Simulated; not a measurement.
# Si (P6/mmm): a series of runs

One crystal, Si, is run at these levels: PBE; tasks: single point.

Program: an electronic-structure code. These are calculated values, not measurements. Logs are shortened: lines on timing, memory, paths and dates and some standing lists are left out, and cuts for length are marked.

### Step 1. The structure

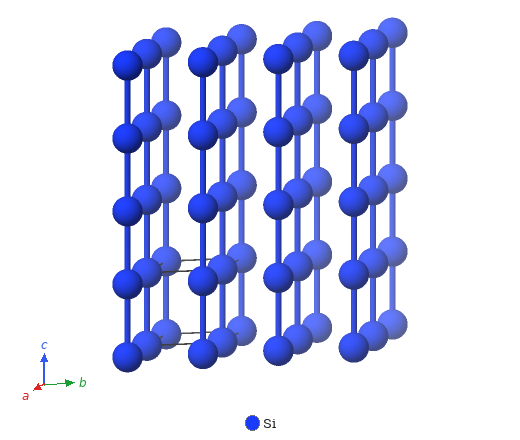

The structure, seen slightly off an axis (silicon blue).

This isn't the form of Si at room conditions, which is diamond.

### Step 2. Single point, PBE

Input file input.yaml:

```yaml
crystal:
  lattice:
    - [2.6205428149, 0.0, 0.0]
    - [-1.3102714075, 2.2694566494, 0.0]
    - [0.0, 0.0, 2.46635439]
  atoms:
    - { symbol: Si, position: [0.0, 0.0, 0.0] }
hamiltonian:
  xc: pbe
  pseudopotentials: { kind: paw }
kpoints:
  mp_grid: { grid: [12, 12, 11] }
scf:
  occupations: { method: gaussian, width: 0.026 }
output:
  forces: true
  stress: true
  eigenvalues: true
```

Potentials or basis: built-in PAW.

Run with:

```console
dft run input.yaml --threads 2 --pin off --max-ram 5632MiB --backend cpu --events-out ev --progress --plain --runs-dir out
```

The log of the run:

```text
Warning: RAYON_NUM_THREADS=2 ignored (pool sized by the plan → 2); use --threads N
Engine: dft, aarch64-unknown-linux-gnu
Pseudopotentials: kind: paw
Pseudopotential: Si, paw, valence charge 4, recommended cutoff 420 eV (normal), Si.paw
Functional definition: PBE
  parameter kappa = 0.804
  parameter beta = 0.06672455060314922
  exchange = pbe_x(kappa = kappa, mu = beta*pi^2/3)
  correlation = pbe_c(beta = beta)
Crystal: 1 atoms, lattice volume = 14.668 Å³
Basis set: ecut = 420 eV, 279 PW (Γ), exchange–correlation on 36×36×36 points (8 copies of the dense FFT grid, shifted against one another)
Bands: 6, of which v1, the nominal top of the filled ones, is band 2 counted from 1 (1 counted from 0)
Symmetry: 24 space group operations
Space group: P6/mmm (ITA 191), of the structure as read, at distance tolerance 2.4e-5 Å
k-points: 114 of 1584
Non-local potential: Si, projectors of the file, l = 0: 2, l = 1: 2, l = 2: 2
PAW form: soft (Blöchl's): semilocal exchange-correlation on the pseudo side does not see the compensation charge
PAW one-centre angular grid: Si, 110 points (default); XC on 64 Gauss nodes
Initial density: superposition of atomic densities (neutral atoms: chi_scale 0, normalization atom), corrected by the library's trained network
Initial wavefunctions: pseudopotential atomic-orbital guess
Functional: x = pbe(κ = 0.804, μ = 0.2195149727645171), c = pbe(β = 0.06672455060314922)
SCF iter   1: F=—  HF=-635.506029 eV  |F-HF|=—  |Δ(HF+E_count)|=         —  Δρ=1.86e-3  dr2=4.26e-4  ethr=1.77e-3  ⟨swp⟩=5.8  Hψ=6553  notcnv=0
preconditioner: auto → none  [insulator: Δε(μ)=0.056 eV  Ē_g=13.905 eV  σ=0.026 eV  W_gap=0.54  n_scr=0 (ndim 8)  ℏωp=19.4 eV  f_vac=0.000  D(μ)=0.66/eV (n_scr^D=8)  ε∞_Penn≈2.9]
SCF iter   2: F=—  HF=-635.505978 eV  |F-HF|=—  |Δ(HF+E_count)|=   5.08e-5  Δρ=6.89e-4  dr2=4.51e-5  ethr=1.07e-5  ⟨swp⟩=1.5  Hψ=1678  notcnv=0
SCF iter   3: F=—  HF=-635.505968 eV  |F-HF|=—  |Δ(HF+E_count)|=   9.71e-6  Δρ=1.26e-4  dr2=1.14e-6  ethr=1.13e-6  ⟨swp⟩=1.5  Hψ=771  notcnv=0
iter 4 did not close the SCF: its close was put off for the readings that it lacked (scf_convergence_deferred on its scf_iter line)
SCF iter   4: F=-635.505969 eV  HF=-635.505969 eV  |F-HF|=1.33e-8  |Δ(HF+E_count)|=   8.08e-7  Δρ=1.37e-5  dr2=2.82e-8  ethr=2.85e-8  ⟨swp⟩=1.9  Hψ=876  notcnv=0
iter 5 did not close the SCF: its close was put off for the readings that it lacked (scf_convergence_deferred on its scf_iter line)
SCF iter   5: F=-635.505969 eV  HF=-635.505969 eV  |F-HF|=1.29e-9  |Δ(HF+E_count)|=   9.86e-9  Δρ=4.38e-6  dr2=2.82e-9  ethr=7.06e-10  ⟨swp⟩=1.1  Hψ=680  notcnv=0
SCF iter   6: F=-635.505969 eV  HF=-635.505969 eV  |F-HF|=2.61e-12  |Δ(HF+E_count)|=   1.06e-9  Δρ=2.13e-7  dr2=6.56e-12  ethr=7.05e-11  ⟨swp⟩=1.9  Hψ=2132  notcnv=0
SCF 1 converged in 6 iterations: F = -635.505969 eV  dr2 = 6.56e-12
SCF converged after 6 iterations
Free energy (F): -635.505969 eV
Harris-Foulkes:  -635.505969 eV  (|F-HF|=2.61e-12)
Internal energy: -635.505748 eV  (E = F + TS)
E sigma→0 (E₀):  -635.505858 eV
Entropy (-TS):   -0.000222 eV (-0.222 meV/atom)
Fermi energy:    10.203985 eV
--- Per-component energies (eV) ---
  E_band       = 18.553381
  E_kinetic    = 41.596777
  E_local      = -0.504133  (includes V_loc(G=0)·N_el)
  E_nonlocal   = 25.494894
  E_hartree    = 1.039718
  E_xc         = -56.059416
  E_vxc        = -47.930061  (∫ρ·V_xc dr)
  E_paw        = -512.456825  (= ΣΔE_a)
  E_vpaw       = -2.183541  (= ΣTr[D̂ρ^β])
  E_aug_tail   = 0.000006  (compensation charges beyond the density's cutoff)
  E_ewald      = -134.616768
  E_smearing   = -0.000222  (= −TS)
  E_closure    = 0.000000  (closes the sum)
  Σ components = -635.505969   (vs F -635.505969, Δ=0.00e0)
--- Forces (eV/Å), atoms counted from 1 ---
  atom   1  Si     0.00000000     0.00000000     0.00000000
  max |Σ_I F_I| component: 1.03e-33 eV/Å
--- Stress (GPa, compression-positive) ---
        1.318058      -0.000000       0.000000
       -0.000000       1.318058       0.000000
        0.000000       0.000000       6.580673
  P = ⅓ Tr σ = 3.0723 GPa (30.723 kbar)
--- Band table (eV; the first three rows and the last of 114) ---
  k-point 0: bands = ["-3.8950", "17.7452", "18.2503", "20.6220", "20.6220", "22.5048"]
  k-point 1: bands = ["-3.7014", "14.6227", "20.7731", "20.7731", "21.2852", "22.6592"]
  k-point 2: bands = ["-3.1236", "11.3844", "21.2249", "21.2249", "23.1073", "23.1073"]
  k-point 113: bands = ["8.8569", "9.2736", "9.2736", "11.7310", "14.3245", "14.3245"]
```

It took 0.47 s on 2 threads of Arm Neoverse V2, shared host; peak memory 0.25 GiB.

What came out:

| Quantity | Value |
| --- | --- |
| Free energy | -635.5060 eV |
| Pressure | 3.1 GPa |
| Band gap on the k mesh | none (metal or under the smearing width) |

Levels at points of the mesh, in eV from the Fermi level:
```
            k point  band 1  band 2  band 3  band 4  band 5  band 6
 (0.00, 0.00, 0.00)  -14.10    7.54    8.05   10.42   10.42   12.30
(0.00, -0.50, 0.00)   -7.59   -6.78    5.20    6.55   12.94   15.17
```

### Step 3. Single point, PBE

input.yaml, as its differences from that of step 2:

```diff
@@ -13,3 +13,3 @@
 scf:
-  occupations: { method: gaussian, width: 0.026 }
+  occupations: { method: gaussian, width: 0.027 }
 output:
```

Potentials or basis: built-in PAW.

Run with:

```console
dft run input.yaml --threads 2 --pin off --max-ram 5632MiB --backend cpu --events-out ev --progress --plain --runs-dir out
```

The log of the run:

```text
Warning: RAYON_NUM_THREADS=2 ignored (pool sized by the plan → 2); use --threads N
[... 8 set-up lines as earlier in the session ...]
Crystal: 1 atoms, lattice volume = 14.668 Å³
Basis set: ecut = 420 eV, 279 PW (Γ), exchange–correlation on 36×36×36 points (8 copies of the dense FFT grid, shifted against one another)
Bands: 6, of which v1, the nominal top of the filled ones, is band 2 counted from 1 (1 counted from 0)
[... 2 set-up lines as earlier in the session ...]
k-points: 114 of 1584
[... 6 set-up lines as earlier in the session ...]
SCF iter   1: F=—  HF=-635.506038 eV  |F-HF|=—  |Δ(HF+E_count)|=         —  Δρ=1.86e-3  dr2=4.26e-4  ethr=1.77e-3  ⟨swp⟩=5.8  Hψ=6550  notcnv=0
preconditioner: auto → none  [insulator: Δε(μ)=0.056 eV  Ē_g=13.905 eV  σ=0.027 eV  W_gap=0.54  n_scr=0 (ndim 8)  ℏωp=19.4 eV  f_vac=0.000  D(μ)=0.63/eV (n_scr^D=8)  ε∞_Penn≈2.9]
SCF iter   2: F=—  HF=-635.505987 eV  |F-HF|=—  |Δ(HF+E_count)|=   5.08e-5  Δρ=6.89e-4  dr2=4.51e-5  ethr=1.07e-5  ⟨swp⟩=1.5  Hψ=1672  notcnv=0
SCF iter   3: F=—  HF=-635.505977 eV  |F-HF|=—  |Δ(HF+E_count)|=   9.73e-6  Δρ=1.26e-4  dr2=1.14e-6  ethr=1.13e-6  ⟨swp⟩=1.5  Hψ=771  notcnv=0
iter 4 did not close the SCF: its close was put off for the readings that it lacked (scf_convergence_deferred on its scf_iter line)
SCF iter   4: F=-635.505978 eV  HF=-635.505978 eV  |F-HF|=1.33e-8  |Δ(HF+E_count)|=   8.08e-7  Δρ=1.37e-5  dr2=2.83e-8  ethr=2.85e-8  ⟨swp⟩=1.9  Hψ=876  notcnv=0
iter 5 did not close the SCF: its close was put off for the readings that it lacked (scf_convergence_deferred on its scf_iter line)
SCF iter   5: F=-635.505978 eV  HF=-635.505978 eV  |F-HF|=1.29e-9  |Δ(HF+E_count)|=   9.78e-9  Δρ=4.38e-6  dr2=2.82e-9  ethr=7.07e-10  ⟨swp⟩=1.1  Hψ=681  notcnv=0
SCF iter   6: F=-635.505978 eV  HF=-635.505978 eV  |F-HF|=2.39e-12  |Δ(HF+E_count)|=   1.09e-9  Δρ=2.14e-7  dr2=6.61e-12  ethr=7.05e-11  ⟨swp⟩=1.9  Hψ=2132  notcnv=0
SCF 1 converged in 6 iterations: F = -635.505978 eV  dr2 = 6.61e-12
SCF converged after 6 iterations
Free energy (F): -635.505978 eV
Harris-Foulkes:  -635.505978 eV  (|F-HF|=2.39e-12)
Internal energy: -635.505747 eV  (E = F + TS)
E sigma→0 (E₀):  -635.505863 eV
Entropy (-TS):   -0.000230 eV (-0.230 meV/atom)
Fermi energy:    10.204052 eV
--- Per-component energies (eV) ---
  E_band       = 18.553380
  E_kinetic    = 41.596774
  E_local      = -0.504127  (includes V_loc(G=0)·N_el)
  E_nonlocal   = 25.494890
  E_hartree    = 1.039716
  E_xc         = -56.059414
  E_vxc        = -47.930060  (∫ρ·V_xc dr)
  E_paw        = -512.456825  (= ΣΔE_a)
  E_vpaw       = -2.183541  (= ΣTr[D̂ρ^β])
  E_aug_tail   = 0.000006  (compensation charges beyond the density's cutoff)
  E_ewald      = -134.616768
  E_smearing   = -0.000230  (= −TS)
  E_closure    = -0.000000  (closes the sum)
  Σ components = -635.505978   (vs F -635.505978, Δ=0.00e0)
--- Forces (eV/Å), atoms counted from 1 ---
  atom   1  Si     0.00000000     0.00000000     0.00000000
  max |Σ_I F_I| component: 1.03e-33 eV/Å
--- Stress (GPa, compression-positive) ---
        1.318290      -0.000000       0.000000
       -0.000000       1.318290       0.000000
        0.000000       0.000000       6.580066
  P = ⅓ Tr σ = 3.0722 GPa (30.722 kbar)
--- Band table (eV; the first three rows and the last of 114) ---
  k-point 0: bands = ["-3.8950", "17.7452", "18.2503", "20.6220", "20.6220", "22.5048"]
  k-point 1: bands = ["-3.7014", "14.6227", "20.7731", "20.7731", "21.2852", "22.6592"]
  k-point 2: bands = ["-3.1236", "11.3844", "21.2249", "21.2249", "23.1073", "23.1073"]
  k-point 113: bands = ["8.8569", "9.2736", "9.2736", "11.7310", "14.3245", "14.3245"]
```

Run time: 0.47 s. Hardware: 2 threads of Arm Neoverse V2, shared host; peak memory 0.25 GiB.

Results:

- Free energy: -635.5060 eV
- Pressure: 3.1 GPa
- Band gap on the k mesh: none (metal or under the smearing width)

Stress tensor (GPa, compression positive):
```
1.32 0.00 0.00
0.00 1.32 0.00
0.00 0.00 6.58
```

Levels at points of the mesh, in eV from the Fermi level:
```
            k point  band 1  band 2  band 3  band 4  band 5  band 6
 (0.00, 0.00, 0.00)  -14.10    7.54    8.05   10.42   10.42   12.30
(0.00, -0.50, 0.00)   -7.59   -6.78    5.20    6.55   12.94   15.17
```

### Step 4. Single point, PBE

input.yaml, as its differences from that of step 3:

```diff
@@ -13,3 +13,3 @@
 scf:
-  occupations: { method: gaussian, width: 0.027 }
+  occupations: { method: gaussian, width: 0.028 }
 output:
```

Run with:

```console
dft run input.yaml --threads 2 --pin off --max-ram 5632MiB --backend cpu --events-out ev --progress --plain --runs-dir out
```

Wall time 0.45 s (2 threads of Arm Neoverse V2, shared host); peak memory 0.25 GiB.

Results (log left out):

| Property | Result |
| --- | --- |
| Free energy | -635.5060 eV |
| Pressure | 3.1 GPa |
| Band gap on the k mesh | none (metal or under the smearing width) |

Stress tensor (GPa, compression positive):
```
1.32 0.00 0.00
0.00 1.32 0.00
0.00 0.00 6.58
```

Levels at points of the mesh, in eV from the Fermi level:
| k point | band 1 | band 2 | band 3 | band 4 | band 5 |
| --- | --- | --- | --- | --- | --- |
| (0.00, 0.00, 0.00) | -14.10 | 7.54 | 8.05 | 10.42 | 10.42 |
| (0.00, -0.50, 0.00) | -7.59 | -6.78 | 5.20 | 6.55 | 12.94 |

### Step 5. Summary

| smearing | gap on the mesh (eV) | pressure (GPa) |
| --- | --- | --- |
| gaussian 0.026 eV | none | 3.1 |
| gaussian 0.027 eV | none | 3.1 |
| gaussian 0.028 eV | none | 3.1 |

Alike in all rows: task single point; level PBE; potentials or basis built-in PAW; no spin polarisation; cell as given; k mesh 12 × 12 × 11; cutoff (eV) 420.

Every run on the cell as given and a fine mesh finds a metal.

Absolute energies hang on the potentials; compare differences alone.
